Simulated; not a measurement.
System: MoS₂, space group P-6m2 (No. 187).

Input file:
```
crystal:
  lattice:
    - [3.170960109, 0.0, 0.0]
    - [-1.5854800545, 2.7461320088, 0.0]
    - [0.0, 0.0, 6.8100356761]
  atoms:
    - { symbol: Mo, position: [0.0, 0.0, 0.0] }
    - { symbol: S, position: [0.3333333333, 0.6666666667, 0.2285274094] }
    - { symbol: S, position: [0.3333333333, 0.6666666667, 0.7714725906] }
kpoints:
  mp_grid: { grid: [9, 9, 4] }
hamiltonian:
  xc: r2scan
scf:
  occupations: { method: fixed }
dielectric: {}
```

Run as:
```bash
dft run input.yaml --threads 2 --pin off --max-ram 2211MiB --backend cpu --events-out ev --progress --plain --runs-dir out
```

Computed with an electronic-structure code: Born effective charges by linear response at the zone centre, in units of the proton charge, Cartesian axes of the given cell; DFT, r2SCAN, plane waves, PAW. Level: r2SCAN, no spin polarisation.

periodic directions 3; potentials PAW; wave cutoff 500 eV; k mesh 9×9×4.

Describe the result: the mean Born effective charge of each atom. The cases: Mo; S 1; S 2.

The largest in size is that of Mo, −0.67 e, and the charges add up to 0.00 e. Mo is the most anisotropic: its diagonal components run from −0.86 to −0.27 e. The Born charge xx, in e, is −0.865 for Mo, 0.432 for S 1 and 0.432 for S 2. The Born charge zz, in e, is −0.265 for Mo, 0.133 for S 1 and 0.133 for S 2.

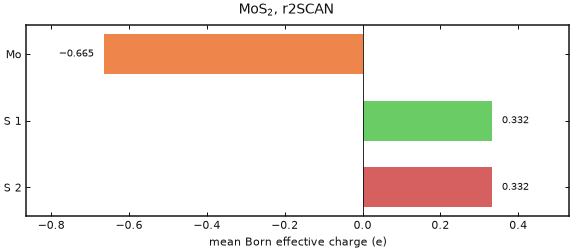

A run of the calculation behind this (3 atoms in its input) took 1.8 min on 2 threads of Arm Neoverse V1, with a peak memory of 1 GiB. The host was shared with other jobs. The program was a development build.
